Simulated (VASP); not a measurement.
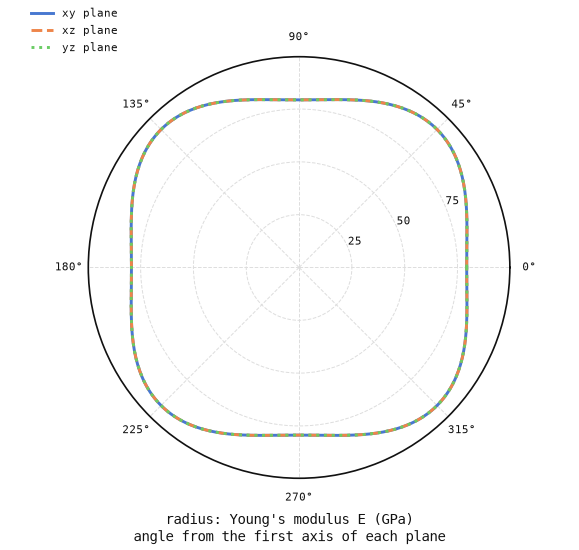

The picture above shows the Young's modulus as a function of direction in the xy, xz and yz planes.

Method: plane-wave DFT, no spin polarisation; elastic constants in Voigt order on the axes of the given cell (VASP 6.6.1). Level: PBE.

> For which of these solids was it computed?
A. NaH, Fm-3m (No. 225), 14.1 Å³/atom
B. BN, F-43m (No. 216), 6.0 Å³/atom
C. Ge, Fd-3m (No. 227), 24.0 Å³/atom

C, Ge: E along x, y, z: 79.3, 79.3, 79.3 GPa. The others give: BN, E along x, y, z: 719, 719, 719 GPa; NaH, E along x, y, z: 38.4, 38.4, 38.4 GPa.

Run times: 3 timed runs behind this (PBE elastic-constant) needed 2.6 to 6.4 min of wall time each, on one MPI rank of Intel Xeon 6975P-C (Granite Rapids) or Intel Xeon Platinum 8175M (Skylake/Cascade Lake). Shared hosts.
